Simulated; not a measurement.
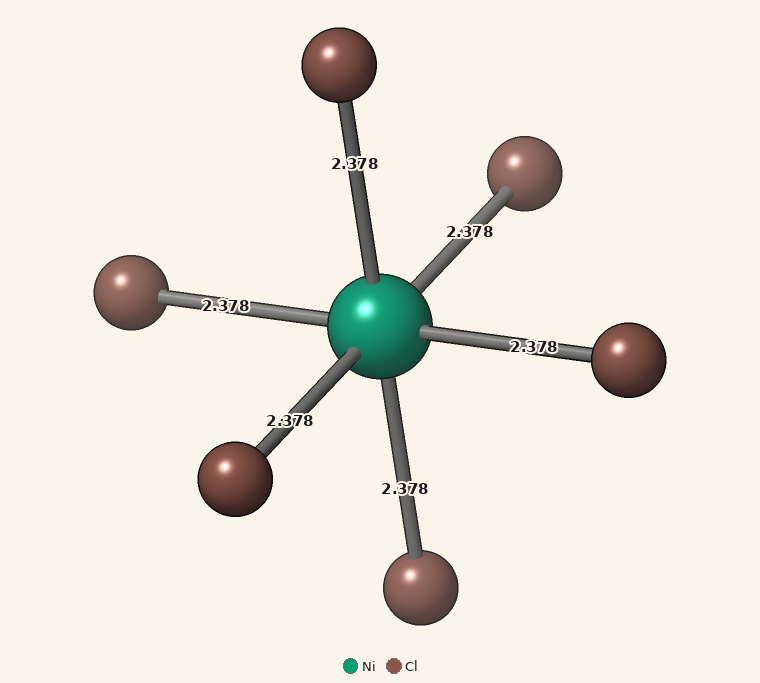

The surroundings of site Ni1 (at 0.000, 0.000, 0.000) in NiCl2 in space group R-3m, with bond lengths in Å.

Source of the atomic positions: the end point of a relaxation at fixed volume with DFT PBE+D3(BJ), scalar-relativistic, plane waves, PAW.

```
CELL_PARAMETERS angstrom
3.43801 0.00000 0.00000
-1.71901 2.97741 0.00000
0.00000 0.00000 16.81232
ATOMIC_POSITIONS crystal
Ni 0.00000 0.00000 0.00000
Cl 0.33333 0.66667 0.92210
Cl 0.00000 0.00000 0.74457
Ni 0.66667 0.33333 0.33333
Cl 0.00000 0.00000 0.25543
Cl 0.66667 0.33333 0.07790
Ni 0.33333 0.66667 0.66667
Cl 0.66667 0.33333 0.58877
Cl 0.33333 0.66667 0.41123
```

Bond valence s = exp((R0 − d)/b), R0 fitted to published crystal structures with b = 0.37 Å; R0 in Å: Ni2+–Cl 1.994.

Q: Calculate the bond-valence sum of Ni1 from the bonds drawn.

A: 6 × 0.354 = 2.13 v.u., against a formal valence of 2: overbonded (bonds short for this ion) by 0.13.

Q: And over the whole structure?

A:
```json
{"site": "Ni1", "x, y, z": "0.000, 0.000, 0.000", "formal valence": "+2", "bond-valence sum": "2.15", "difference": "0.15"}
{"site": "Cl1", "x, y, z": "0.333, 0.667, 0.922", "formal valence": "−1", "bond-valence sum": "1.07", "difference": "0.07"}
```

These sums include all anions within 5 Å. The global instability index (root mean square of the differences over all atoms) is 0.10 v.u.: moderate strain, common in real structures. Cells relaxed with PBE tend to have slightly long bonds, which would lower such sums; a cell held at other lengths needn't follow.

The PBE+D3(BJ) fixed-volume relaxation behind this (3 atoms in its input) needed 60 s of wall time on one thread of Intel Xeon 6975P-C (Granite Rapids). Launch command: `dft run input.yaml --threads 1 --pin off --max-ram 2560MiB --backend cpu --events-out ev --progress --plain --runs-dir out`. The host was shared, so the time is rough. The program was a development build.
